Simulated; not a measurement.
System: SnO$_{2}$, space group R-3m (No. 166), 3 atoms in the primitive cell.

Space group R-3m:H (No. 166). a = 3.234 Å, b = 3.234 Å, c = 14.402 Å, α = 90.00°, β = 90.00°, γ = 120.00°
| atom | site | symmetry | x | y | z |
| --- | --- | --- | --- | --- | --- |
| Sn | 3b | -3m | 0.6667 | 0.3333 | 0.8333 |
| O | 6c | 3m | 0.0000 | 0.0000 | 0.7628 |

Method: BLYP, built-in PAW, no spin polarisation, no spin-orbit coupling, 10×10×10 k mesh, 420 eV cutoff.

What will the band structure and density of states look like? The path is Γ–L–B1|B–Z–Γ–X|Q–F–P1–Z|L–P.

A semiconductor. The gap along this path is 1.91 eV and indirect, from the valence-band top between Γ and X to the conduction-band bottom at Γ; the smallest direct gap is 2.02 eV, at Γ. At F the top valence band lies only 0.02 eV lower. The top valence band spans 0.8 eV and the lowest conduction band 4.0 eV. The direct gaps are 5.25 eV at P1, 2.02 eV at Γ and 3.93 eV at Z. Within the window shown, the tallest peak of the filled states lies 0.4 eV under the valence-band top, at about 4.5 states per eV and cell.

The PAW data sets were made with another functional. LDA, GGA and most meta-GGA functionals understate gaps. The cell is at 4 GPa in this functional. The usual form of SnO2 is rutile. In reduced coordinates of the cell that was run, L is (0.5, 0, 0), B1 is (0.5, 0.192, −0.192), B is (0.808, 0.5, 0.192), Z is (0.5, 0.5, 0.5), X is (0.346, 0, −0.346), Q is (0.654, 0.346, 0), F is (0.5, 0.5, 0), P1 is (0.654, 0.654, 0.192) and P is (0.808, 0.346, 0.346).

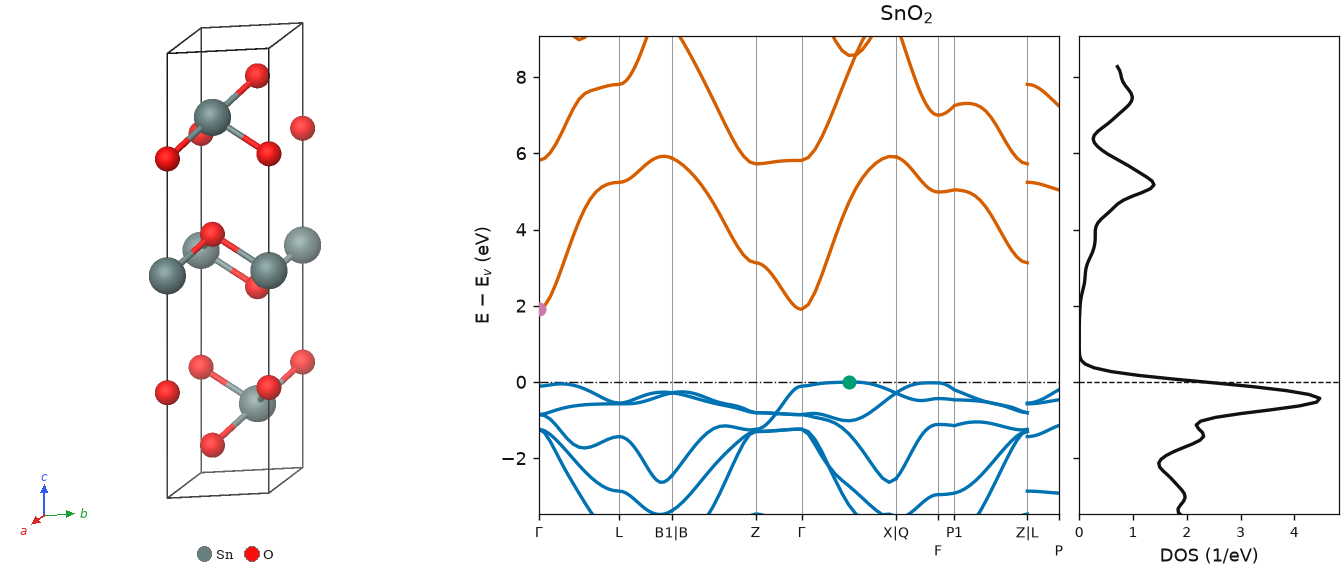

Band structure and density of states, beside the structure. Energies are counted from the top of the valence band. The DOS curve is built from the levels of the k mesh with Gaussians 0.55 eV wide, which also blur the band edges; ripples of that width can come from the mesh.

The BLYP band structure behind this (3 atoms in its input) took 4.6 s (wall time) on 2 threads of Arm Neoverse V2. Command: `dft run input.yaml --threads 2 --pin off --max-ram 5632MiB --backend cpu --events-out ev --progress --plain --runs-dir out`. The host was shared, and the program was a development build.
